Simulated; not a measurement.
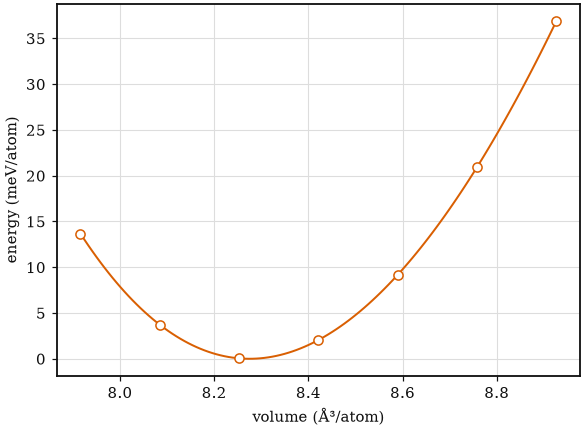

The plot gives the computed energy against volume.

Method: all-electron LAPW DFT, no spin polarisation; energies at scaled volumes of the given cell, shape and fractions fixed, counted from the fit's minimum, third-order Birch-Murnaghan fit. Level: PBEsol.

For which of these solids was it computed?
A. Ti, P6/mmm (No. 191)
B. ZnCdSe₂, P-4m2 (No. 115)
C. AlN, Fm-3m (No. 225)

C, AlN: energy from 0.05 meV/atom to 36.90 meV/atom, V0 8.275 Å³/atom, B0 261 GPa. The others give: Ti, energy from 0.38 meV/atom to 49.06 meV/atom, V0 16.47 Å³/atom, B0 120 GPa; ZnCdSe₂, energy from 0.02 meV/atom to 27.85 meV/atom, V0 25.1 Å³/atom, B0 58.2 GPa.

For Ti, limits of the calculation: the atomic fractions, and in a volume scan the shape, are frozen while scaling, which makes layered, chain and framework solids too stiff.

For ZnCdSe₂, limits of the calculation: the atomic fractions, and in a volume scan the shape, are frozen while scaling, which makes layered, chain and framework solids too stiff.

Run times: 3 timed runs behind this (PBEsol equation of state; inputs of 2 to 4 atoms) needed 21 s to 2.8 min of wall time each, on 1 to 2 threads of various AMD EPYC and Intel Xeon processors. The hosts were shared with other jobs. The program was a development build.
